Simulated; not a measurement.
```
Zr O
1.0
     5.04564    0.00000    0.00000
     0.00000    5.04564    0.00000
     0.00000    0.00000    5.04564
Zr O
4 8
Direct
  0.50000 0.00000 0.50000
  0.00000 0.00000 0.00000
  0.00000 0.50000 0.50000
  0.50000 0.50000 0.00000
  0.75000 0.25000 0.75000
  0.25000 0.25000 0.25000
  0.25000 0.75000 0.75000
  0.75000 0.75000 0.25000
  0.25000 0.25000 0.75000
  0.75000 0.25000 0.25000
  0.75000 0.75000 0.75000
  0.25000 0.75000 0.25000
```

Space group Fm-3m; computed pressure about 7 GPa in this cell.

Method: DFT, r2SCAN, PAW with the program's default frozen-core files, scalar-relativistic; relaxation of cell and atoms.

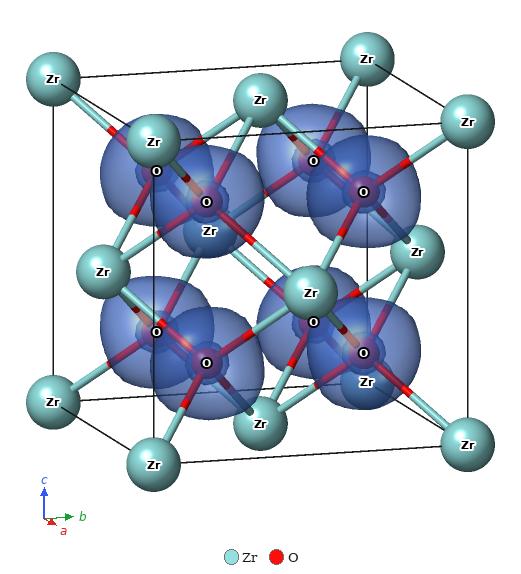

ZrO₂. Isosurface of the electron localisation function at 0.65 (blue), seen slightly off an axis. Only the valence region is drawn (cores and ρ < 0.01 e/Å³ removed). Sticks mark near contacts.

Core electrons are frozen (PAW), and the valence fields are smoothed inside the atomic spheres.

Q: Where are the electrons localised?

A: At this value the surface marks out eight regions wrapped around O (the valence shell of each), counted in one cell of 12 atoms. Any copies at cell faces, edges or corners count once. Along the contacts the grid gives the following. Zr–O (2.18 Å): the ELF peaks at about 0.85 in the valence shell of O, 0.6 Å from its nucleus, and drops to about 0.20 between the two atoms: no shared electron pair shows on this line.

Q: Metal or insulator at this level of theory?

A: It is gapped, with a Kohn–Sham gap of 4.0 eV at the computed k-points (the band edges may lie off the mesh, which would make the gap smaller).

Cost: the r2SCAN relaxation behind this (3 atoms in its input) needed 13 s of wall time on one thread of Arm Neoverse V1, with a peak memory of 0.38 GiB. Command: `dft run input.yaml --threads 1 --pin off --max-ram 3072MiB --backend cpu --events-out ev --progress --plain --runs-dir out`. The host was shared, so the time is rough. The program was a development build.
